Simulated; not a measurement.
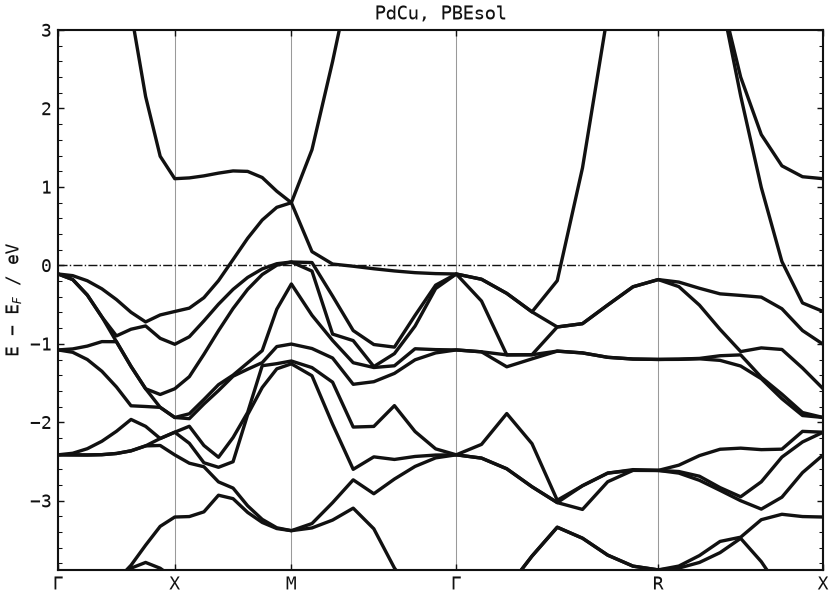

Band structure. Energies are counted from the Fermi level.

**Which Bravais lattice do the labels of the path belong to?**

A simple cubic lattice: the path Γ–X–M–Γ–R–X runs through the special points of its Brillouin zone.

This input was run:

```yaml
crystal:
  lattice:
    - [2.988, 0.0, 0.0]
    - [0.0, 2.988, 0.0]
    - [0.0, 0.0, 2.988]
  atoms:
    - { symbol: Pd, position: [0.5, 0.5, 0.5] }
    - { symbol: Cu, position: [0.0, 0.0, 0.0] }
kpoints:
  mp_grid: { grid: [9, 9, 9] }
  band_path:
    path:
      - [0.0, 0.0, 0.0]
      - [0.0, 0.5, 0.0]
      - [0.5, 0.5, 0.0]
      - [0.0, 0.0, 0.0]
      - [0.5, 0.5, 0.5]
      - [0.0, 0.5, 0.0]
    npoints: 8
scf:
  occupations: { method: fermi_dirac, width: 0.05 }
hamiltonian:
  xc: pbesol
  pseudopotentials: { kind: all_electron, lapw: { basis_error: 0.001 } }
output:
  forces: true
  stress: true
  eigenvalues: true
```

System: CsCl-type PdCu, space group Pm-3m (No. 221), 2 atoms in the cell.

PBEsol, all-electron LAPW, no spin polarisation, no spin-orbit coupling, 9×9×9 k mesh, Fermi-Dirac smearing of 0.05 eV.

**Does this material conduct, going by its bands?**

A metal: bands cross the Fermi level along this path.

**Which levels at X lie nearest to the Fermi level?**

At X the nearest levels lie 0.59 eV below and 1.10 eV above the Fermi level.

The cell is at −5 GPa in this functional. Bands are joined in order of energy, so crossings between the computed points show as kinks or gaps.

Run time: the PBEsol band structure behind this (2 atoms in its input) took 4.8 s of wall time on one thread of AMD EPYC 9R45 (Zen 5), with a peak memory of 0.38 GiB. The command was `dft run input.yaml --threads 1 --pin off --max-ram 3072MiB --backend cpu --events-out ev --progress --plain --runs-dir out`. The host was shared, so the time is rough. The program was a development build.
